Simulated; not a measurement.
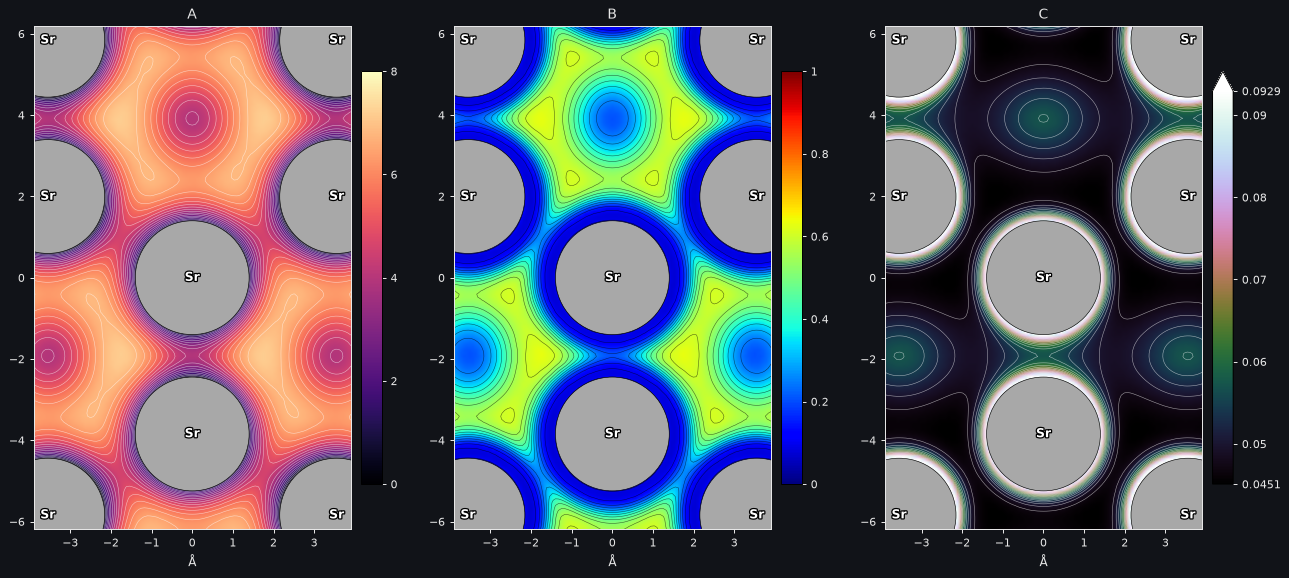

Sr: 3 fields on the (110) plane of the conventional cell, with unlabelled colour scales. Grey discs cover the atomic cores.

Space group I4/mcm; a cell that goes back to a database of computed crystals (as listed there, or changed since), not necessarily the ambient phase.

Method: Kohn-Sham DFT of a periodic cell, PBE, built-in PAW.

### The panels show electron localisation function, electrostatic potential energy of an electron and valence pseudo-density in some order. Assign them.

Panel A: electrostatic potential energy of an electron (low next to the atoms, rising into the space between them). Panel B: electron localisation function. Panel C: valence pseudo-density. From the grid: Sr–Sr (3.84 Å): ρ at the midpoint is about 0.06 e/Å³; the ELF is about 0.20 at the midpoint: no shared electron pair shows on this line. Sr–Sr (4.08 Å): ρ at the midpoint is about 0.05 e/Å³; the ELF is about 0.25 at the midpoint: no shared electron pair shows on this line.

The PBE single point behind this (4 atoms in its input) took 4.1 s on 2 threads of Arm Neoverse V1, with a peak memory of 0.46 GiB. Command: `dft run input.yaml --threads 2 --pin off --max-ram 5120MiB --backend cpu --events-out ev --progress --plain --runs-dir out`. The host was shared, and the program was a development build.
